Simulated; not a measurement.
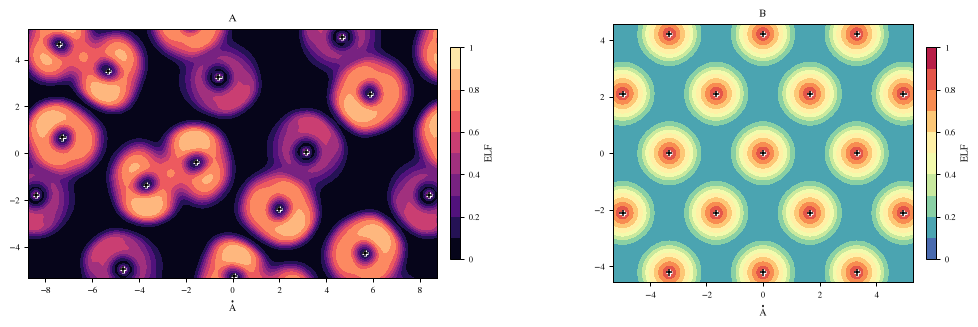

The electron localisation function of 2 systems, each on a plane through atoms (crosses mark nuclei in the plane).

Method: DFT r2SCAN, scalar-relativistic, plane waves, PAW.

System 1: BiSe$_{2}$, the (010) plane of the conventional cell. Space group C2/m; a cell that goes back to a database of computed crystals (as listed there, or changed since), not necessarily the ambient phase.

System 2: Ag, the (110) plane of the conventional cell. Space group I4/mmm; a structure from a database of computed crystals, not necessarily the ambient phase; changed on purpose from its base cell (strain -0.1000 x Voigt [1, 1, 0, 0, 0, 0], atoms carried along); computed pressure about 27 GPa in this cell; computed without spin polarisation.

```yaml
crystal:
  lattice:
    - [2.98018, 0.00000, 0.00000]
    - [0.00000, 2.98018, 0.00000]
    - [0.00000, 0.00000, 3.31131]
  atoms:
    - { symbol: Ag, position: [0.00000, 0.00000, 0.00000] }
    - { symbol: Ag, position: [0.50000, 0.50000, 0.50000] }
```

Match each panel to its system.

Panel A is system 1, BiSe$_{2}$: the plane holds Bi and Se. Se–Se (2.37 Å): the ELF peaks at about 0.70 between the atoms. Panel B is system 2, Ag: the plane holds Ag. Ag–Ag (2.68 Å): the ELF is about 0.15 at the midpoint (no localised pair shows between them).

Run time: one of the runs behind this, the r2SCAN single point, took 7.6 s of wall time on one thread of Intel Xeon 6975P-C (Granite Rapids), with a peak memory of 0.46 GiB. The command was `dft run input.yaml --threads 1 --pin off --max-ram 2560MiB --backend cpu --events-out ev --progress --plain --runs-dir out`. The host was shared with other jobs. The program was a development build.
